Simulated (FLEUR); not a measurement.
# MgO (P6_3mc) in FLEUR: further runs

Runs on MgO. Level: PBE. Tasks: single point.

All numbers are computed with FLEUR MaX-R8.1 (patched build s14); they aren't measurements. Logs are shortened: lines on timing, memory, paths and dates and some standing lists are left out, and cuts for length are marked.

## 1. The crystal as given

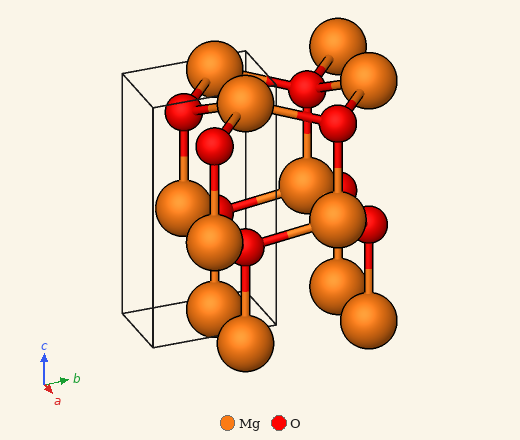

The structure, seen slightly off an axis (magnesium orange, oxygen red).

Measurements of this composition are mostly on another form, of space group No. 225.

## 2. Single point, PBE

Contents of inp.xml:

```xml
<?xml version="1.0" encoding="UTF-8" standalone="no"?>
<fleurInput fleurInputVersion="0.39">
   <comment>
      MgO                                                                                                 
   </comment>
   <calculationSetup>
      <cutoffs Kmax="4.47" Gmax="13.9" GmaxXC="13.9" numbands="0"/>
      <scfLoop itmax="60" minDistance="0.00001" maxIterBroyd="15" imix="Anderson" alpha="0.05" precondParam="0.0" spinf="2.0"/>
      <coreElectrons ctail="T" frcor="F" kcrel="0" coretail_lmax="0"/>
      <xcFunctional name="pbe" relativisticCorrections="F"/>
      <magnetism jspins="1"/>
      <soc l_soc="F" theta="0.0" phi="0.0" spav="F"/>
      <expertModes spex="0" secvar="F"/>
      <geometryOptimization l_f="T" forcealpha="1.0" forcemix="BFGS" epsdisp="0.0005" epsforce="0.0002"/>
      <ldaU l_linMix="F" mixParam="0.05" spinf="1.0"/>
   </calculationSetup>
   <cell>
      <bzIntegration valenceElectrons="32.0" mode="hist" fermiSmearingEnergy="0.00183747">
         <kPointListSelection listName="default-1"/>
         <!-- k-points included here -->
         <xi:include xmlns:xi="http://www.w3.org/2001/XInclude" href="kpts.xml"> </xi:include>
      </bzIntegration>
      <!-- symmetry operations included here -->
      <xi:include xmlns:xi="http://www.w3.org/2001/XInclude" href="sym.xml"> </xi:include>
      <bulkLattice scale="1.0">
         <bravaisMatrix>
            <row-1>    6.2508114830009571     0.0000000000000000     0.0000000000000000</row-1>
            <row-2>   -3.1254057415949648     5.4133615385149891     0.0000000000000000</row-2>
            <row-3>    0.0000000000000000     0.0000000000000000     9.4162816675894767</row-3>
         </bravaisMatrix>
      </bulkLattice>
   </cell>
   <atomSpecies>
      <species name="Magnesium (Mg)" element="Mg" atomicNumber="12">
         <mtSphere radius="1.79" gridPoints="613" logIncrement="0.018"/>
         <atomicCutoffs lmax="7" lnonsphr="5"/>
         <electronConfig flipSpins="F">
            <coreConfig>(1s1/2)</coreConfig>
            <valenceConfig>(2s1/2) (2p1/2) (2p3/2) (3s1/2)</valenceConfig>
         </electronConfig>
         <energyParameters s="3" p="2" d="3" f="4"/>
         <lo type="SCLO" l="0" n="2" eDeriv="0"/>
         <lo type="HELO" l="1" n="3" eDeriv="0"/>
         <lo type="HELO" l="1" n="3" eDeriv="1"/>
         <lo type="SCLO" l="2" n="3" eDeriv="2"/>
         <lo type="SCLO" l="3" n="4" eDeriv="2"/>
      </species>
      <species name="Oxygen (O)" element="O" atomicNumber="8">
         <mtSphere radius="1.56" gridPoints="529" logIncrement="0.02"/>
         <atomicCutoffs lmax="6" lnonsphr="4"/>
         <electronConfig flipSpins="F">
            <coreConfig>(1s1/2)</coreConfig>
            <valenceConfig>(2s1/2) (2p1/2) (2p3/2)</valenceConfig>
            <stateOccupation state="(2p1/2)" spinUp="0.666667" spinDown="0.666667"/>
            <stateOccupation state="(2p3/2)" spinUp="1.333333" spinDown="1.333333"/>
         </electronConfig>
         <energyParameters s="2" p="2" d="3" f="4"/>
         <lo type="SCLO" l="0" n="2" eDeriv="2"/>
         <lo type="SCLO" l="1" n="2" eDeriv="2"/>
         <lo type="SCLO" l="2" n="3" eDeriv="2"/>
      </species>
   </atomSpecies>
   <atomGroups>
      <atomGroup species="Magnesium (Mg)">
         <relPos label="                   1">-1.000/3.000 1.000/3.000 -.4978402600</relPos>
         <relPos label="                   2">1.000/3.000 -1.000/3.000 .0021597400</relPos>
         <force calculate="T" relaxXYZ="TTT"/>
      </atomGroup>
      <atomGroup species="Oxygen (O)">
         <relPos label="                   3">-1.000/3.000 1.000/3.000 -.0975597400</relPos>
         <relPos label="                   4">1.000/3.000 -1.000/3.000 .4024402600</relPos>
         <force calculate="T" relaxXYZ="TTT"/>
      </atomGroup>
   </atomGroups>
   <output dos="F" band="F" slice="F">
      <checks vchk="F" cdinf="F"/>
      <bandDOS minEnergy="-.5*Htr" maxEnergy="0.5*Htr" sigma="0.015" storeEVData="T"/>
      <vacuumDOS vacdos="F" integ="F" star="F" nstars="0" locx1="0.0" locy1="0.0" locx2="0.0" locy2="0.0" nstm="0" tworkf="0.0"/>
      <unfoldingBand unfoldBand="F" supercellX="1" supercellY="1" supercellZ="1"/>
      <plotting iplot="0" polar="F">
         <plot TwoD="T" vec1="  1.0  0.0  0.0" vec2="  0.0  1.0  0.0" vec3="  0.0  0.0  1.0" zero="  0.0  0.0  0.0" file="plot"/>
      </plotting>
      <chargeDensitySlicing numkpt="0" minEigenval="0.0" maxEigenval="0.0" nnne="0" pallst="F"/>
      <specialOutput eonly="F"/>
      <magneticCircularDichroism mcd="F" energyLo="-10.0" energyUp="0.0"/>
   </output>
  <!-- We include the file relax.xml here to enable relaxations (see documentation) -->
  <xi:include xmlns:xi="http://www.w3.org/2001/XInclude" href="relax.xml"> <xi:fallback/> </xi:include>
</fleurInput>
```

Contents of crystal.txt:

```
MgO
&input cartesian=F /
3.3077869865  0.0000000000  0.0000000000
-1.6538934933  2.8646275606  0.0000000000
0.0000000000  0.0000000000  4.9828816700
1.8897261246
1.0 1.0 1.0

4
12 0.6666666667  0.3333333333  0.5021597400
12 0.3333333333  0.6666666667  0.0021597400
8 0.6666666667  0.3333333333  0.9024402600
8 0.3333333333  0.6666666667  0.4024402600

&kpt div1=9 div2=9 div3=6 gamma=T /
```

Potentials or basis: all-electron, FLAPW.

Command:

```bash
> inpgen -f crystal.txt -profile fastHighL
> # inp.xml edited to the form shown
> fleur
```

Log:

```text
Welcome to FLEUR        (www.flapw.de)
      MaX-Release 8.1          (www.max-centre.eu)

 ========== k-point set info ==========
 Selected k-point list: default-1
 k-point list type: mesh
 9 x 9 x 6
 Number of k points: 48

 ------------Calculation Setup---------------------------
 Number of OMP-threads    :            1
 Number of basis functions:          642
 Approximate size of matrices (H+S) per k-point:         0.012 GB
 --------------------------------------------------------
 Iteration:     1   Distance:      26.09128715 me/bohr^3
 Iteration:     2   Distance:      22.13527284 me/bohr^3
 Iteration:     3   Distance:       7.04489455 me/bohr^3
 Iteration:     4   Distance:       6.50094779 me/bohr^3
 Iteration:     5   Distance:       0.74362095 me/bohr^3
 Iteration:     6   Distance:       1.18750872 me/bohr^3
 Iteration:     7   Distance:       0.30759436 me/bohr^3
 Iteration:     8   Distance:       0.04898104 me/bohr^3
 Iteration:     9   Distance:       0.03036844 me/bohr^3
 Iteration:    10   Distance:       0.00574920 me/bohr^3
 Iteration:    11   Distance:       0.00413118 me/bohr^3
 Iteration:    12   Distance:       0.00115871 me/bohr^3
 Iteration:    13   Distance:       0.00107032 me/bohr^3
 Iteration:    14   Distance:       0.00013153 me/bohr^3
 Iteration:    15   Distance:       0.00000772 me/bohr^3

 ********************************************************************
 Run finished successfully
 Stop message:
   Structural relaxation: Done
 ********************************************************************
```

out.xml (last iteration):

```text
<iteration numberForCurrentRun="   16" overallNumber="   16">
         <energyParameters units="Htr">
            <atomicEP atomType="1" spin="1" branch="3s" branchLowest="-2.48" branchHighest="3.42" value="0.0285772240"/>
            <atomicEP atomType="1" spin="1" branch="2p" branchLowest="-9.99" branchHighest="-1.24" value="-1.3133158531"/>
            <atomicEP atomType="1" spin="1" branch="3d" branchLowest="-9.99" branchHighest="3.30" value="0.3027371195"/>
            <atomicEP atomType="1" spin="1" branch="4f" branchLowest="-9.99" branchHighest="6.23" value="0.4651069797"/>
            <loAtomicEP atomType="1" spin="1" branch="2s" branchLowest="-45.89" branchHighest="-2.48" value="-2.5376922736"/>
            <heloAtomicEP atomType="1" spin="1" branch="3p" branchLowest="2.07" branchHighest="2.07" value="2.0716288503"/>
            <heloAtomicEP atomType="1" spin="1" branch="3p" branchLowest="2.07" branchHighest="2.07" value="2.0716288503"/>
            <loAtomicEP atomType="1" spin="1" branch="3d" branchLowest="-9.99" branchHighest="3.30" value="0.3027356358"/>
            <loAtomicEP atomType="1" spin="1" branch="4f" branchLowest="-9.99" branchHighest="6.23" value="0.4651058460"/>
            <atomicEP atomType="2" spin="1" branch="2s" branchLowest="-18.37" branchHighest="0.38" value="-0.4997690606"/>
            <atomicEP atomType="2" spin="1" branch="2p" branchLowest="-9.99" branchHighest="0.87" value="-0.0269573353"/>
            <atomicEP atomType="2" spin="1" branch="3d" branchLowest="-9.99" branchHighest="4.91" value="0.2822392299"/>
            <atomicEP atomType="2" spin="1" branch="4f" branchLowest="-9.99" branchHighest="8.56" value="0.4426779828"/>
            <loAtomicEP atomType="2" spin="1" branch="2s" branchLowest="-18.37" branchHighest="0.38" value="-0.4997690606"/>
            <loAtomicEP atomType="2" spin="1" branch="2p" branchLowest="-9.99" branchHighest="0.87" value="-0.0271693153"/>
            <loAtomicEP atomType="2" spin="1" branch="3d" branchLowest="-9.99" branchHighest="4.91" value="0.2822381271"/>
         </energyParameters>
         <eigenvalues>
            <eigenvaluesAt spin="1" ikpt="1" k_x="0.00000000" k_y="0.00000000" k_z="0.00000000">
                      -2.5375528742       -2.5373900379       -1.3176641250       -1.3158620973       -1.3156368264
                      -1.3156368264       -1.3153257559       -1.3153257559       -0.4942064851       -0.4640352935
                      -0.0163249499        0.0749822723        0.0749822723        0.0874595537        0.0874595537
                       0.1039753249        0.2313904314        0.4170995791        0.4843063514        0.6217637607
                       0.6217637607        0.6937049840        0.7083326621        0.7083326621        0.7396960682
            </eigenvaluesAt>
            <eigenvaluesAt spin="1" ikpt="2" k_x="0.00000000" k_y="0.00000000" k_z="0.16666667">
                      -2.5375439245       -2.5374030855       -1.3175572373       -1.3160165330       -1.3156366990
                      -1.3156366990       -1.3153576712       -1.3153576712       -0.4923047634       -0.4661896133
                      -0.0108863822        0.0757213030        0.0757213030        0.0865270314        0.0865270314
                       0.0893705380        0.2476805464        0.3991668358        0.5030424205        0.6221805473
                       0.6221805474        0.6804095156        0.6904830926        0.6904830926        0.7523994083
            </eigenvaluesAt>
            <eigenvaluesAt spin="1" ikpt="3" k_x="0.00000000" k_y="0.00000000" k_z="0.33333333">
                      -2.5375132557       -2.5374341453       -1.3172560394       -1.3163447624       -1.3155825065
                      -1.3155825065       -1.3154079626       -1.3154079626       -0.4870224347       -0.4719642963
                       0.0049184163        0.0597436269        0.0779135124        0.0779135124        0.0842024058
                       0.0842024058        0.2831612867        0.3640165637        0.5418560343        0.6266162731
                       0.6266162731        0.6409916551        0.6617742804        0.6617742804        0.7857673498
            </eigenvaluesAt>
            <eigenvaluesAt spin="1" ikpt="4" k_x="0.00000000" k_y="0.00000000" k_z="0.50000000">
                      -2.5374713924       -2.5374713924       -1.3167800091       -1.3167800091       -1.3154792846
                      -1.3154792846       -1.3154792846       -1.3154792846       -0.4796129692       -0.4796129692
                       0.0295493697        0.0295493697        0.0810785998        0.0810785998        0.0810785998
                       0.0810785998        0.3238968716        0.3238968716        0.5900957967        0.5900957967
                       0.6394084197        0.6394084197        0.6394084197        0.6394084197        0.8288730605
            </eigenvaluesAt>
         </eigenvalues>
         <bandgap value="3.4671416750" units="eV"/>
         <sumValenceSingleParticleEnergies value="-27.2311474804" units="Htr"/>
         <FermiEnergy value="0.1039753249" units="Htr"/>
         <valenceDensity>
            <mtCharges spin="1">
               <mtCharge atomType="1" total="8.1897124" s="2.0914610" p="6.0374004" d="0.0517883" f="0.0073477"/>
               <mtCharge atomType="2" total="5.1017640" s="1.5336732" p="3.5660172" d="0.0017011" f="0.0002755"/>
            </mtCharges>
            <spinDependentCharge spin="1" total="32.0000000" interstitial="5.4170471" mtSpheres="26.5829529"/>
            <totalCharge value="32.0000000000"/>
         </valenceDensity>
         <coreStates atomType="     1" atomicNumber=" 12" spin="1" kinEnergy="    135.0388070293" eigValSum="    -91.7701382821" lostElectrons=" 0.000000">
            <state n="1" l="0" j="0.5" energy="-45.8850691410" weight="1.0000000000"/>
         </coreStates>
         <coreStates atomType="     2" atomicNumber="  8" spin="1" kinEnergy="     58.2981054891" eigValSum="    -36.7475779541" lostElectrons=" 0.000000">
            <state n="1" l="0" j="0.5" energy="-18.3737889771" weight="1.0000000000"/>
         </coreStates>
         <allElectronCharges>
            <spinDependentCharge spin="1" total="40.0000000" interstitial="5.4170475" mtSpheres="34.5829525"/>
            <totalCharge value="39.9999999990"/>
         </allElectronCharges>
         <totalEnergy                                    value="     -551.4196347995" units="Htr">
            <sumOfEigenvalues                            value="     -284.2665799528">
               <coreElectrons value="-257.0354324724"/>
               <valenceElectrons value="-27.2311474804"/>
            </sumOfEigenvalues>
            <densityCoulombPotentialIntegral value="-771.3225164572"/>
            <densityEffectivePotentialIntegral value="-836.0591657441"/>
            <chargeDenXCDenIntegral value="-50.2286151659"/>
            <FockExchangeEnergyValence value="0.0000000000"/>
            <FockExchangeEnergyCore value="0.0000000000"/>
            <atomTypeDependentContributions atomType="1">
               <electronNucleiInteractionDifferentMTs value="473.3744254273"/>
               <MadelungTerm value="-11.7716131627"/>
            </atomTypeDependentContributions>
            <atomTypeDependentContributions atomType="2">
               <electronNucleiInteractionDifferentMTs value="176.3105472868"/>
               <MadelungTerm value="-5.8657613194"/>
            </atomTypeDependentContributions>
            <tkbTimesEntropy value="0.0000000000"/>
            <freeEnergy value="-551.4196347995"/>
            <extrapolationTo0K value="-551.4196347995"/>
         </totalEnergy>
         <totalForcesOnRepresentativeAtoms units="Htr/bohr">
            <forceTotal atomType="1" x="-3.125406" y="1.804454" z="-4.687804" F_x="0.00000000" F_y="0.00000000" F_z="0.00010761"/>
            <forceTotal atomType="2" x="-3.125406" y="1.804454" z="-0.918650" F_x="0.00000000" F_y="0.00000000" F_z="-0.00001724"/>
         </totalForcesOnRepresentativeAtoms>
      </iteration>
```

Run time: 1.8 min. Hardware: 1 thread of AMD EPYC 7R43 (Zen 3), shared host; peak memory 0.06 GiB.

What came out:

| Quantity | Value |
| --- | --- |
| Free energy | -15004.8927 eV |
| Largest force | 0.006 eV/Å |
| Band gap on the k mesh | 3.47 eV, direct |
| Valence electrons inside the program's atomic spheres | Mg 8.19; O 5.10 (radii Mg 1.79, O 1.56 bohr) |

Forces on the atoms (eV/Å):
```
Mg   0.000  0.000  0.006
Mg   0.000  0.000  0.006
O    0.000  0.000 -0.001
O    0.000  0.000 -0.001
```

Core levels (eV from the Fermi level):
```
atom         levels
1 Mg  1s1/2 -1251.4
2 Mg  1s1/2 -1251.4
 3 O   1s1/2 -502.8
 4 O   1s1/2 -502.8
```

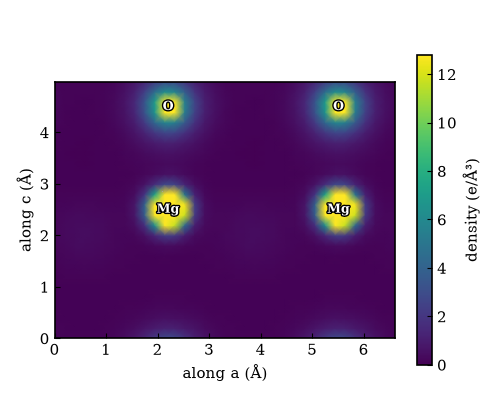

Electron density as the program wrote it (all-electron density) in the ac plane at y = 0.333 (fractional), which holds Mg and O.

Caveat: an odd mesh through Γ misses points on the zone boundary, where band edges often lie. Expect the measured gap to be larger: semilocal functionals such as PBE lack the derivative discontinuity.

## 3. Single point, PBE (atoms moved at random, drawn with an rms of 0.05 Å)

inp.xml: that of step 2 with these lines changed.

```diff
@@ -34,3 +34,3 @@
       <species name="Magnesium (Mg)" element="Mg" atomicNumber="12">
-         <mtSphere radius="1.79" gridPoints="613" logIncrement="0.018"/>
+         <mtSphere radius="1.79" gridPoints="583" logIncrement="0.019"/>
          <atomicCutoffs lmax="7" lnonsphr="5"/>
@@ -48,3 +48,3 @@
       <species name="Oxygen (O)" element="O" atomicNumber="8">
-         <mtSphere radius="1.56" gridPoints="529" logIncrement="0.02"/>
+         <mtSphere radius="1.56" gridPoints="503" logIncrement="0.021"/>
          <atomicCutoffs lmax="6" lnonsphr="4"/>
@@ -64,4 +64,7 @@
       <atomGroup species="Magnesium (Mg)">
-         <relPos label="                   1">-1.000/3.000 1.000/3.000 -.4978402600</relPos>
-         <relPos label="                   2">1.000/3.000 -1.000/3.000 .0021597400</relPos>
+         <relPos label="                   1">-.3364380000 .3496300000 .4870640000</relPos>
+         <force calculate="T" relaxXYZ="TTT"/>
+      </atomGroup>
+      <atomGroup species="Magnesium (Mg)">
+         <relPos label="                   2">.3227370000 -.3262220000 .0089120000</relPos>
          <force calculate="T" relaxXYZ="TTT"/>
@@ -69,4 +72,7 @@
       <atomGroup species="Oxygen (O)">
-         <relPos label="                   3">-1.000/3.000 1.000/3.000 -.0975597400</relPos>
-         <relPos label="                   4">1.000/3.000 -1.000/3.000 .4024402600</relPos>
+         <relPos label="                   3">-.3367870000 .3311210000 -.0929490000</relPos>
+         <force calculate="T" relaxXYZ="TTT"/>
+      </atomGroup>
+      <atomGroup species="Oxygen (O)">
+         <relPos label="                   4">.3041830000 -.3389220000 .4125900000</relPos>
          <force calculate="T" relaxXYZ="TTT"/>
```

Contents of crystal.txt:

```
MgO
&input cartesian=F /
3.3077869865  0.0000000000  0.0000000000
-1.6538934933  2.8646275606  0.0000000000
0.0000000000  0.0000000000  4.9828816700
1.8897261246
1.0 1.0 1.0

4
12 0.6635620000  0.3496300000  0.4870640000
12 0.3227370000  0.6737780000  0.0089120000
8 0.6632130000  0.3311210000  0.9070510000
8 0.3041830000  0.6610780000  0.4125900000

&kpt div1=9 div2=9 div3=6 gamma=T /
```

Potentials or basis: all-electron, FLAPW.

Command:

```bash
> inpgen -f crystal.txt -profile fastHighL
> # inp.xml edited to the form shown
> fleur
```

It took 18 min on 1 thread of AMD EPYC 7R43 (Zen 3), shared host; peak memory 0.2 GiB.

It converged, with:

```
Free energy                                           : -15004.7743 eV
Largest force                                         : 1.490 eV/Å
Band gap on the k mesh                                : 3.35 eV, direct
Valence electrons inside the program's atomic spheres : Mg 8.19; O 5.09, 5.12 (radii Mg 1.79, O 1.56 bohr)
```

Forces in eV/Å, atoms in the order of the input:
```
Mg  -0.675 -0.743  1.101
Mg   0.290 -0.247 -0.495
O   -0.403  0.269  0.004
O    0.790  0.719 -0.604
```

Levels at points of the mesh, in eV from the valence-band top:
```csv
k point,band 13,band 14,band 15,band 16,band 17,band 18,band 19,band 20
"(0.00, 0.00, 0.00)",-0.95,-0.47,-0.43,0.00,3.35,8.53,10.27,13.87
"(0.00, 0.00, 0.50)",-1.02,-0.89,-0.55,-0.48,5.73,6.13,12.88,13.37
```

Core levels (eV from the Fermi level):
```
atom         levels
1 Mg  1s1/2 -1251.6
2 Mg  1s1/2 -1251.5
 3 O   1s1/2 -502.8
 4 O   1s1/2 -503.0
```

Caveat: an odd mesh through Γ misses points on the zone boundary, where band edges often lie.
